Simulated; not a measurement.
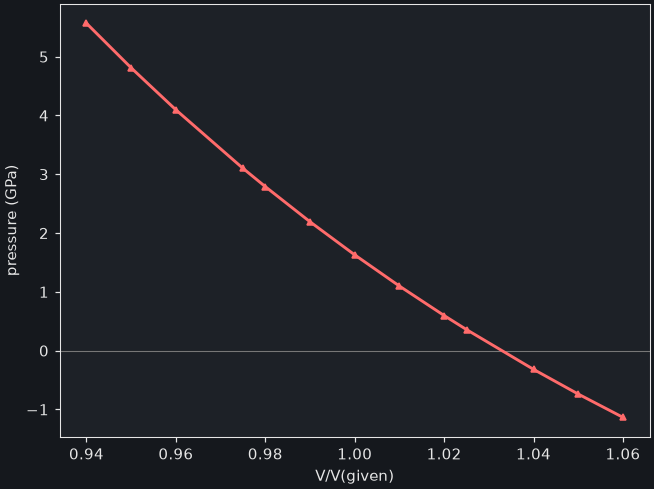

The plot gives the computed pressure against V/V(given).

Computed with an electronic-structure code: periodic Kohn-Sham DFT of a crystal at fixed atoms, scaled to the stated factor times the given cell; pressure positive in compression, energy less spherical unpolarised free atoms. Level: PBE.

**For which of these solids was it computed?**
A. Ga, Cmcm (No. 63), 18.7 Å³/atom
B. In, R-3m (No. 166), 26.4 Å³/atom
C. C, R-3m (No. 166), 14.6 Å³/atom

A, Ga: pressure from −1.135 GPa to 5.568 GPa. The others give: C, pressure from −4.7 GPa to 13.3 GPa; In, pressure from 0.165 GPa to 4.808 GPa.

For C, limits of the calculation: no gap: field gradients move with the k mesh; the atomic fractions, and in a volume scan the shape, are frozen while scaling, which makes layered, chain and framework solids too stiff.

For Ga, limits of the calculation: no gap: field gradients move with the k mesh; the atomic fractions, and in a volume scan the shape, are frozen while scaling, which makes layered, chain and framework solids too stiff.

For In, limits of the calculation: field gradient without spin-orbit coupling on heavy atoms; no gap: field gradients move with the k mesh; the volumes run don't bracket the minimum of the energy, so any equilibrium value is extrapolated; the atomic fractions, and in a volume scan the shape, are frozen while scaling, which makes layered, chain and framework solids too stiff.

Timing: 20 timed runs behind this (inputs of 2 to 4 atoms) needed 5.8 to 94 s of wall time each (median 7.5 s), on one thread of various Arm Neoverse and Intel Xeon processors. Launch command of the longest: `dft run input.yaml --threads 1 --pin off --max-ram 4096MiB --backend cpu --events-out ev --progress --plain --runs-dir out`. The hosts were shared, and the program was a development build.
